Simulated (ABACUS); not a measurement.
Geometry relaxation, with input and output: BaO (part 2 of 2)

BaO (Fm-3m, 2 atoms in the cell); Kohn-Sham DFT of a periodic cell, B86bPBE, PseudoDojo NC SR 0.4.1 PBE standard, no spin polarisation (ABACUS 3.10.1); cutoff 1142.88 eV, 6×6×6 k-mesh, fermi-dirac of 0.05 eV. The structure derives from an entry of the Crystallography Open Database.

Geometry of the input (Å; fractional positions):
```
-2.7500  0.0000  2.7500
0.0000  2.7500  2.7500
-2.7500  2.7500  0.0000
Ba 0.0000  0.0000  0.0000
O  0.5000  0.5000  0.5000
```

### Output, continued
```
 Density error is 1.62047518108e-06
                          Error Threshold = 4.28982641274e-07
----------------------------------------------------------
     Energy           Rydberg                 eV
----------------------------------------------------------
 E_KohnSham     -89.5455408991       -1218.3295867196
 E_Harris       -89.5449811513       -1218.3219709604
 E_Fermi        0.7304848442         9.9387561833
----------------------------------------------------------

 PW ALGORITHM --------------- ION=   1  ELEC=   7--------------------------------

 Density error is 1.4133593628e-05
                          Error Threshold = 1.01279698817e-08
----------------------------------------------------------
     Energy           Rydberg                 eV
----------------------------------------------------------
 E_KohnSham     -89.5455390858       -1218.3295620486
 E_Harris       -89.5616526926       -1218.5487989165
 E_Fermi        0.7310251976         9.9461080692
----------------------------------------------------------

 PW ALGORITHM --------------- ION=   1  ELEC=   8--------------------------------

 Density error is 2.21301881314e-09
                          Error Threshold = 1.01279698817e-08
----------------------------------------------------------
     Energy           Rydberg                 eV
----------------------------------------------------------
 E_KohnSham     -89.5455412728       -1218.3295918047
 E_KS(sigma->0) -89.5455412728       -1218.3295918046
 E_Harris       -89.5456117549       -1218.3305507630
 E_band         -0.7084256160        -9.6386249868
 E_one_elec     -9.3375758794        -127.0442374672
 E_Hartree      14.3291861516        194.9585793644
 E_xc           -21.9620183806       -298.8085895573
 E_Ewald        -72.5751331644       -987.4353441444
 E_entropy(-TS) -0.0000000000        -0.0000000002
 E_descf        0.0000000000         0.0000000000
 E_exx          0.0000000000         0.0000000000
 E_Fermi        0.7310433137         9.9463545509
----------------------------------------------------------

 charge density convergence is achieved
 final etot is -1218.3295918 eV
 EFERMI = 9.9463545509 eV

 STATE ENERGY(eV) AND OCCUPATIONS    NSPIN == 1
[... levels at 4 further k points ...]

------------------------------------------------------------------------------------------
 TOTAL-FORCE (eV/Angstrom)
------------------------------------------------------------------------------------------
                       Ba1         0.0000000000         0.0000000000         0.0000000000
                        O1         0.0000000000         0.0000000000         0.0000000000
------------------------------------------------------------------------------------------

----------------------------------------------------------------
 TOTAL-STRESS (KBAR)
----------------------------------------------------------------
        42.2923213564         0.0000000000         0.0000000000
         0.0000000000        42.2923213564         0.0000000000
         0.0000000000         0.0000000000        42.2923213564
----------------------------------------------------------------
 TOTAL-PRESSURE: 42.292321 KBAR

 Largest gradient in force is 0.000000 eV/A.
 Threshold is 0.020000 eV/A.

 Largest gradient in stress is 42.292321 kbar.
 Threshold is 0.200000 kbar.

 Relaxation is not converged yet!
DIRECT COORDINATES
    atom                   x                   y                   z     mag                  vx                  vy                  vz
taud_Ba1            0.0000000000        0.0000000000        0.0000000000  0.0000        0.0000000000        0.0000000000        0.0000000000
taud_O1            0.5000000000        0.5000000000        0.5000000000  0.0000        0.0000000000        0.0000000000        0.0000000000

                          Volume (Bohr^3) = 304.442227
                             Volume (A^3) = 45.113630

 Lattice vectors: (Cartesian coordinate: in unit of a_0)
            -0.513724           +0.000000           +0.513724
            +0.000000           +0.513724           +0.513724
            -0.513724           +0.513724           +0.000000
 Reciprocal vectors: (Cartesian coordinate: in unit of 2 pi/a_0)
            -0.973285           -0.973285           +0.973285
            +0.973285           +0.973285           +0.973285
            -0.973285           +0.973285           -0.973285

 -------------------------------------------
 STEP OF RELAXATION : 2
 -------------------------------------------

[... set-up of the moved cell ...]

 PW ALGORITHM --------------- ION=   2  ELEC=   1--------------------------------
 Notice: Threshold on eigenvalues was too large.
 hsover_error=0.160000 > DRHO=0.000255
 Origin diag ethr = 0.010000
 New diag ethr = 0.000002

 Density error is 0.000079173348
                          Error Threshold = 0.000001594119
----------------------------------------------------------
     Energy           Rydberg                 eV
----------------------------------------------------------
 E_KohnSham     -89.5471718395       -1218.3517768027
 E_Harris       -89.5034357947       -1217.7567173850
 E_Fermi        0.6513219727         8.8616900611
----------------------------------------------------------

[... 3 further cycles ...]
 PW ALGORITHM --------------- ION=   2  ELEC=   5--------------------------------

 Density error is 0.000000005036
                          Error Threshold = 0.000000000073
----------------------------------------------------------
     Energy           Rydberg                 eV
----------------------------------------------------------
 E_KohnSham     -89.5472007148       -1218.3521696709
 E_KS(sigma->0) -89.5472007148       -1218.3521696709
 E_Harris       -89.5475222597       -1218.3565445144
 E_band         -1.8887066538        -25.6971723423
 E_one_elec     -12.0913962009       -164.5118851075
 E_Hartree      15.0604826898        204.9083792116
 E_xc           -21.8800151533       -297.6928784113
 E_Ewald        -70.6362720504       -961.0557853636
 E_entropy(-TS) -0.0000000000        -0.0000000000
 E_descf        0.0000000000         0.0000000000
 E_exx          0.0000000000         0.0000000000
 E_Fermi        0.6622560323         9.0104555736
----------------------------------------------------------

 charge density convergence is achieved
 final etot is -1218.35216967091 eV
 EFERMI = 9.01045557363 eV

 STATE ENERGY(eV) AND OCCUPATIONS    NSPIN == 1
[... levels at 4 further k points ...]

------------------------------------------------------------------------------------------
 TOTAL-FORCE (eV/Angstrom)
------------------------------------------------------------------------------------------
                       Ba1         0.0000000000         0.0000000000         0.0000000000
                        O1         0.0000000000         0.0000000000         0.0000000000
------------------------------------------------------------------------------------------

----------------------------------------------------------------
 TOTAL-STRESS (KBAR)
----------------------------------------------------------------
       -17.4164217086         0.0000000000        -0.0000000000
        -0.0000000000       -17.4164217086         0.0000000000
        -0.0000000000        -0.0000000000       -17.4164217086
----------------------------------------------------------------
 TOTAL-PRESSURE: -17.416422 KBAR

 Largest gradient in force is 0.000000 eV/A.
 Threshold is 0.020000 eV/A.

 Largest gradient in stress is 17.416422 kbar.
 Threshold is 0.200000 kbar.

 Relaxation is not converged yet!
DIRECT COORDINATES
    atom                   x                   y                   z     mag                  vx                  vy                  vz
taud_Ba1            0.0000000000        0.0000000000        0.0000000000  0.0000        0.0000000000        0.0000000000        0.0000000000
taud_O1            0.5000000000        0.5000000000        0.5000000000  0.0000        0.0000000000        0.0000000000        0.0000000000

                          Volume (Bohr^3) = 296.374910
                             Volume (A^3) = 43.918178

 Lattice vectors: (Cartesian coordinate: in unit of a_0)
            -0.509146           -0.000000           +0.509146
            +0.000000           +0.509146           +0.509146
            -0.509146           +0.509146           +0.000000
 Reciprocal vectors: (Cartesian coordinate: in unit of 2 pi/a_0)
            -0.982037           -0.982037           +0.982037
            +0.982037           +0.982037           +0.982037
            -0.982037           +0.982037           -0.982037

 -------------------------------------------
 STEP OF RELAXATION : 3
 -------------------------------------------

[... set-up of the moved cell ...]

 PW ALGORITHM --------------- ION=   3  ELEC=   1--------------------------------
 Notice: Threshold on eigenvalues was too large.
 hsover_error=0.160000 > DRHO=0.000090
 Origin diag ethr = 0.010000
 New diag ethr = 0.000001

 Density error is 0.000147485956
                          Error Threshold = 0.000000561346
----------------------------------------------------------
     Energy           Rydberg                 eV
----------------------------------------------------------
 E_KohnSham     -89.5476333041       -1218.3580553506
 E_Harris       -89.6069964750       -1219.1657327254
 E_Fermi        0.6878435075         9.3585910342
----------------------------------------------------------

[... 3 further cycles ...]
 PW ALGORITHM --------------- ION=   3  ELEC=   5--------------------------------

 Density error is 0.000000005081
                          Error Threshold = 0.000000000118
----------------------------------------------------------
     Energy           Rydberg                 eV
----------------------------------------------------------
 E_KohnSham     -89.5476874899       -1218.3587925859
 E_KS(sigma->0) -89.5476874899       -1218.3587925859
 E_Harris       -89.5473605549       -1218.3543444064
 E_band         -1.5076673403        -20.5128665165
 E_one_elec     -11.1867375098       -152.2033721639
 E_Hartree      14.8167976470        201.5928741126
 E_xc           -21.9062985497       -298.0504823656
 E_Ewald        -71.2714490774       -969.6978121689
 E_entropy(-TS) -0.0000000000        -0.0000000001
 E_descf        0.0000000000         0.0000000000
 E_exx          0.0000000000         0.0000000000
 E_Fermi        0.6867728926         9.3440245711
----------------------------------------------------------

 charge density convergence is achieved
 final etot is -1218.35879258592 eV
 EFERMI = 9.34402457107 eV

 STATE ENERGY(eV) AND OCCUPATIONS    NSPIN == 1
 1/4 kpoint (Cartesian) = 0.00000 0.00000 0.00000 (3695 pws)
       1     -17.707562       0.009259
       2      -6.659331       0.009259
       3      -2.262726       0.009259
       4      -2.262726       0.009259
       5      -2.262726       0.009259
       6       7.925882       0.009259
       7       7.925882       0.009259
       8       7.925882       0.009259
       9      11.673785       0.000000
      10      12.956053       0.000000
      11      12.956053       0.000000
      12      12.956053       0.000000

 2/4 kpoint (Cartesian) = -0.16367 0.16367 0.16367 (3656 pws)
       1     -17.654437       0.074074
       2      -6.822003       0.074074
       3      -2.318508       0.074074
       4      -2.291594       0.074074
       5      -2.291594       0.074074
       6       7.419132       0.074074
       7       7.628543       0.074074
       8       7.628543       0.074074
       9      12.593955       0.000000
      10      12.902717       0.000000
      11      13.430551       0.000000
      12      13.430551       0.000000

 3/4 kpoint (Cartesian) = -0.32735 0.32735 0.32735 (3675 pws)
       1     -17.544767       0.074074
       2      -7.147954       0.074074
       3      -2.419517       0.074074
       4      -2.347712       0.074074
       5      -2.347712       0.074074
       6       6.680915       0.074074
       7       7.122644       0.074074
       8       7.122644       0.074074
       9      12.847238       0.000000
      10      14.578692       0.000000
      11      14.578692       0.000000
      12      14.946725       0.000000

 4/4 kpoint (Cartesian) = -0.49102 0.49102 0.49102 (3648 pws)
       1     -17.488098       0.037037
       2      -7.311211       0.037037
       3      -2.465294       0.037037
       4      -2.374995       0.037037
       5      -2.374995       0.037037
       6       6.375800       0.037037
       7       6.901355       0.037037
       8       6.901355       0.037037
       9      13.135029       0.000000
      10      15.298680       0.000000
      11      15.298680       0.000000
      12      16.165162       0.000000

------------------------------------------------------------------------------------------
 TOTAL-FORCE (eV/Angstrom)
------------------------------------------------------------------------------------------
                       Ba1         0.0000000000         0.0000000000         0.0000000000
                        O1         0.0000000000         0.0000000000         0.0000000000
------------------------------------------------------------------------------------------

----------------------------------------------------------------
 TOTAL-STRESS (KBAR)
----------------------------------------------------------------
         0.0942513838        -0.0000000000         0.0000000000
        -0.0000000000         0.0942513838        -0.0000000000
         0.0000000000         0.0000000000         0.0942513838
----------------------------------------------------------------
 TOTAL-PRESSURE: 0.094251 KBAR

 Largest gradient in force is 0.000000 eV/A.
 Threshold is 0.020000 eV/A.

 Largest gradient in stress is 0.094251 kbar.
 Threshold is 0.200000 kbar.

 Relaxation is converged!

 --------------------------------------------
 !FINAL_ETOT_IS -1218.3587925859155803 eV
 --------------------------------------------
```

### Trajectory as extended XYZ (Å, eV, eV/Å), 3 frames, from step=0 to step=2
```
2
Lattice="-2.7500 0.0000 2.7500 0.0000 2.7500 2.7500 -2.7500 2.7500 0.0000" Properties=species:S:1:pos:R:3:forces:R:3 step=0 energy=-1218.32959 pressure_GPa=4.23
Ba    0.0000    0.0000    0.0000    0.0000   0.0000   0.0000
O    -2.7500    2.7500    2.7500    0.0000   0.0000   0.0000
2
Lattice="-2.8255 0.0000 2.8255 0.0000 2.8255 2.8255 -2.8255 2.8255 0.0000" Properties=species:S:1:pos:R:3:forces:R:3 step=1 energy=-1218.35217 pressure_GPa=-1.74
Ba    0.0000    0.0000    0.0000    0.0000   0.0000   0.0000
O    -2.8255    2.8255    2.8255    0.0000   0.0000   0.0000
2
Lattice="-2.8003 -0.0000 2.8003 0.0000 2.8003 2.8003 -2.8003 2.8003 0.0000" Properties=species:S:1:pos:R:3:forces:R:3 step=2 energy=-1218.35879 pressure_GPa=0.01
Ba    0.0000    0.0000    0.0000    0.0000   0.0000   0.0000
O    -2.8003    2.8003    2.8003    0.0000   0.0000   0.0000
```

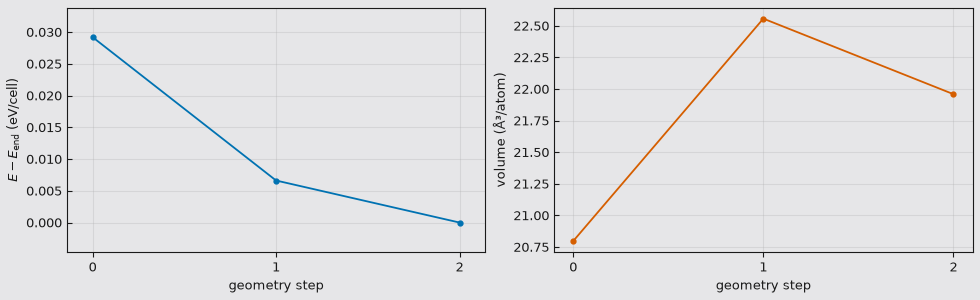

**Figure 1.** Progress of the relaxation, step by step (steps are counted from 0).

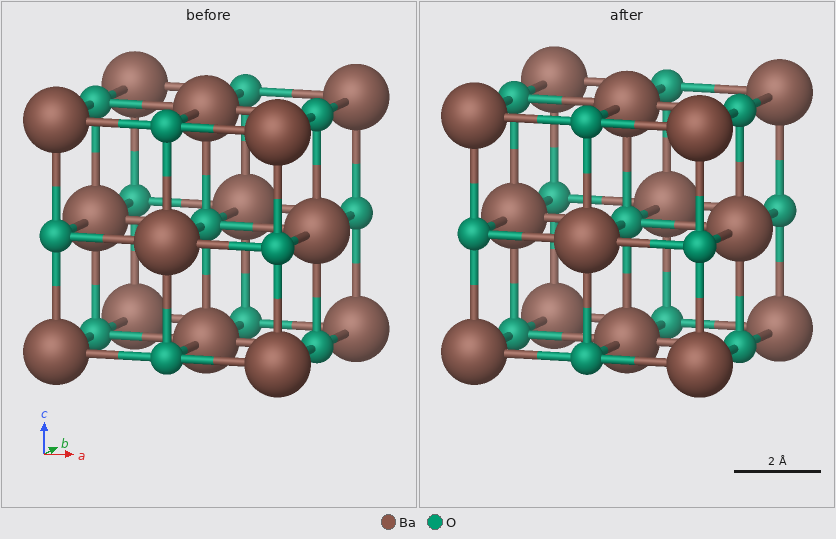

**Figure 2.** Before (left) and after (right) the relaxation, at one scale (ball-and-stick view of the cell 4 times as large as that of the calculation, set on its symmetry axes, seen slightly off an axis). No atom moves by more than 0.005 Å relative to the cell. Cell: a = b = c 5.500 → 5.601 Å (+1.8 %). Volume +5.6 %. Distances before and after: Ba1–O2 2.750 → 2.800 Å. The space group stays Fm-3m (No. 225). The energy falls by 29.2 meV per cell of the calculation in 2 geometry steps. All forces vanish by symmetry, so only the cell relaxes. Pressure: 4.23 GPa at the start and 0.01 GPa at the end. (Atoms are counted from 1 in the order of the input.)

### Summary

| quantity | value |
| --- | --- |
| outcome | converged |
| space group (tolerance 0.01 Å) | Fm-3m (225) |
| electrons treated | 16 |
| free energy | −1218.3588 eV |
| Fermi energy | 9.344 eV |
| gap on the k-point mesh | 2.14 eV |
| pressure | 0.01 GPa |
| final volume | 43.92 Å³ |
| largest force (length of the vector) at the end | under 0.001 eV/Å |
| final cell | a = 3.960 Å, b = 3.960 Å, c = 3.960 Å, α = 60.00°, β = 60.00°, γ = 60.00° |
| hardware | 4 threads of Intel Xeon (Sapphire Rapids), 16 GiB of memory available, shared host |
